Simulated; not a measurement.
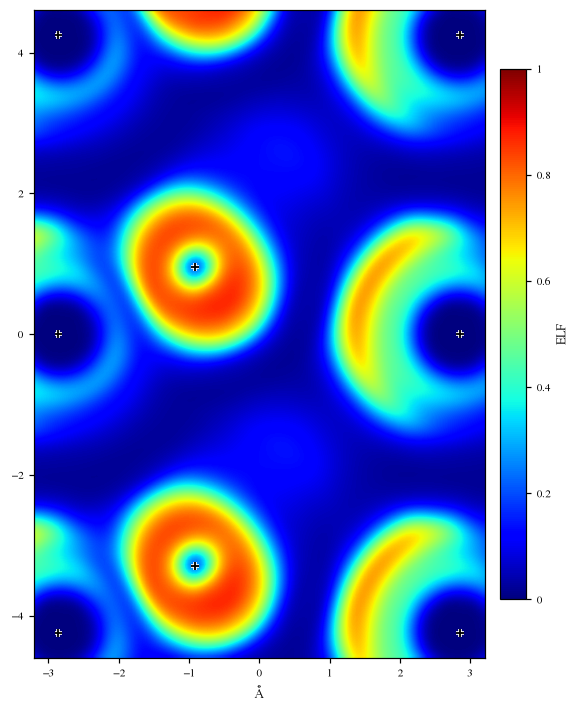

The ELF on a plane through atoms (crosses mark nuclei in the plane).

Theory: Kohn-Sham DFT of a periodic cell, PBEsol, built-in PAW.

Candidates:
A. ZrTiN$_{2}$, a = 3.09 Å, b = 3.09 Å, c = 4.37 Å, α = 90.00°, β = 90.00°, γ = 90.00°. Space group P4/mmm; a cell that goes back to a database of computed crystals (as listed there, or changed since), not necessarily the ambient phase; computed pressure about 7 GPa in this cell.
B. SnO, a = 3.38 Å, b = 5.71 Å, c = 4.25 Å, α = 90.00°, β = 90.00°, γ = 90.00°. Space group Pmn2₁; a cell that goes back to a database of computed crystals (as listed there, or changed since), not necessarily the ambient phase; not relaxed (largest force 0.7 eV/Å); computed pressure about −4 GPa in this cell.
C. TaN, a = 4.39 Å, b = 4.39 Å, c = 4.39 Å, α = 90.00°, β = 90.00°, γ = 90.00°. Space group Fm-3m; a cell that goes back to a database of computed crystals (as listed there, or changed since), not necessarily the ambient phase; computed pressure about −4 GPa in this cell.

Question: Which system is this?

Answer: Candidate B: SnO on the (100) plane of the conventional cell, which holds Sn and O. Sn–O (2.17 Å): the ELF peaks at about 0.80 in the valence shell of O, 0.6 Å from its nucleus, and is about 0.25 at the midpoint: no shared electron pair shows on this line.

Run times: 3 timed runs behind this (PBEsol single point; inputs of 2 to 4 atoms) took 2.9 to 8.3 s of wall time each, on one thread of Intel Xeon at 2.3 GHz. Launch command: `dft run input.yaml --threads 1 --pin off --max-ram 3584MiB --backend cpu --events-out ev --progress --plain --runs-dir out`. The hosts were shared, and the program was a development build.
